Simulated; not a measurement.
System: Rb₂PdC₂, space group P-3m1 (No. 164).

Structure:
```yaml
crystal:
  lattice:
    - [5.38456, 0.00000, 0.00000]
    - [-2.69228, 4.66316, 0.00000]
    - [0.00000, 0.00000, 5.26950]
  atoms:
    - { symbol: Rb, position: [0.33333, 0.66667, 0.28351] }
    - { symbol: Rb, position: [0.66667, 0.33333, 0.71649] }
    - { symbol: Pd, position: [0.00000, 0.00000, 0.00000] }
    - { symbol: C, position: [0.00000, 0.00000, 0.38022] }
    - { symbol: C, position: [0.00000, 0.00000, 0.61978] }
```

Calculation: third-order Birch-Murnaghan fit to density functional energies at scaled volumes of the given relaxed cell, shape and atoms relaxed at each volume (as far as symmetry leaves them free); energies count from the fitted minimum; plane waves with PAW datasets, Γ-centred k mesh. Level: r2SCAN, no spin polarisation.

- wave cutoff: 500 eV
- k mesh: 6×6×6
- occupations: Gaussian
- smearing width: 0.02 eV

Describe the result: the energy above the minimum, pressure and gap on the k mesh against volume. The volume takes the values 24.875, 25.669, 26.462, 27.256, 28.050 Å³/atom.

A third-order Birch–Murnaghan fit gives V0 = 26.46 Å³/atom, B0 = 26.2 GPa and B′ = 4.8. The energy above the minimum is 8.7 meV/atom at volume 24.875 Å³/atom and 7.0 meV/atom at 28.050 Å³/atom; the lowest computed point is at volume 26.462 Å³/atom (0.0 meV/atom), and no other minimum shows among the points. The pressure falls from 1.88 GPa at volume 24.875 Å³/atom to −1.33 GPa at 28.050 Å³/atom, and changes sign near 26.45 Å³/atom. The gap on the k mesh stays open and runs from 1.796 eV at volume 24.875 Å³/atom to 1.659 eV at 28.050 Å³/atom.

| volume (Å³/atom) | energy above the minimum (meV/atom) | pressure (GPa) | gap on the k mesh (eV) |
| --- | --- | --- | --- |
| 24.875 | 8.7 | 1.88 | 1.796 |
| 25.669 | 2.0 | 0.86 | 1.761 |
| 26.462 | 0.0 | −0.01 | 1.727 |
| 27.256 | 1.9 | −0.72 | 1.694 |
| 28.050 | 7.0 | −1.33 | 1.659 |

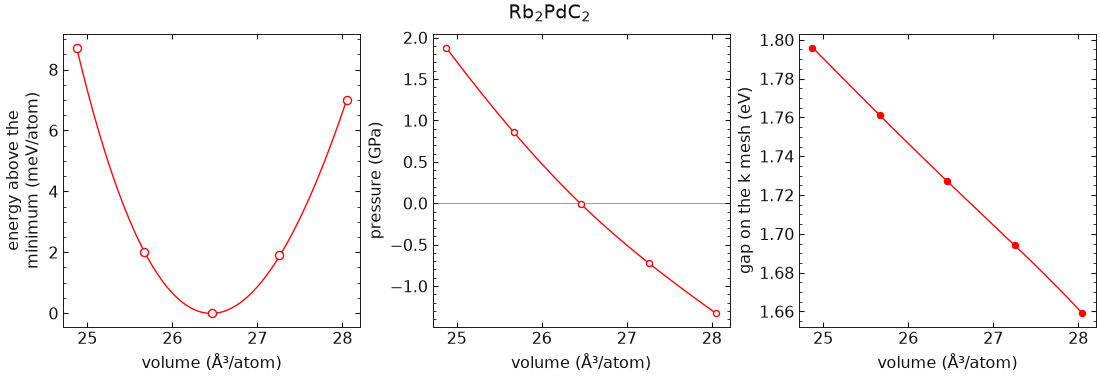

Wall time of the runs with 5 atoms in the input, where recorded: r2SCAN fixed-volume relaxation (4 runs), 2.5 to 2.7 min each; r2SCAN cell relaxation, 2.9 min. They ran on one thread of Intel Xeon at 2.5 GHz (Skylake/Cascade Lake). Launch command: `dft run input.yaml --threads 1 --pin off --max-ram 2560MiB --backend cpu --events-out ev --progress --plain --runs-dir out`. This isn't a like-for-like benchmark. The hosts were shared with other jobs. The program was a development build.
